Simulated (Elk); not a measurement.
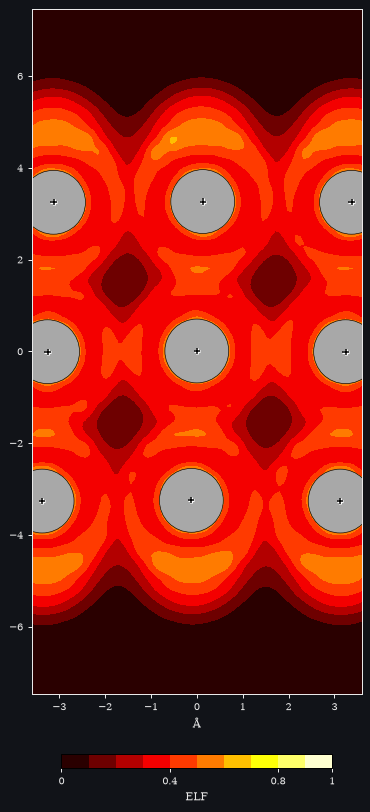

The ELF on a plane through atoms (crosses mark nuclei in the plane; grey discs cover the cores).

Theory: Kohn-Sham DFT of a periodic cell, PBE, APW+lo in Elk 11.2.3 (patched build).

Candidates:
A. Bi (slab), a = 4.53 Å, b = 4.66 Å, c = 21.53 Å, α = 90.00°, β = 90.00°, γ = 90.00°. 
B. Ag (slab), a = 2.95 Å, b = 2.95 Å, c = 27.01 Å, α = 90.00°, β = 90.00°, γ = 120.00°. 
C. HfTe₂ (slab), a = 3.99 Å, b = 3.99 Å, c = 25.51 Å, α = 90.00°, β = 90.00°, γ = 120.00°. Not relaxed (largest force component 0.3 eV/Å).

Which candidate gave the map?

Answer. Candidate A: Bi on the (110) plane of the calculation cell, a cut from vacuum to vacuum, which holds Bi. Bi–Bi (3.24 Å): the ELF is about 0.40 at the midpoint.

Run times: 3 timed runs behind this (PBE single point; inputs of 6 atoms) took 37 s to 3.2 min of wall time each, on 8 threads of Arm Neoverse V2. Launch command: `OMP_NUM_THREADS=8 elk`. The hosts were shared, so the times are rough.
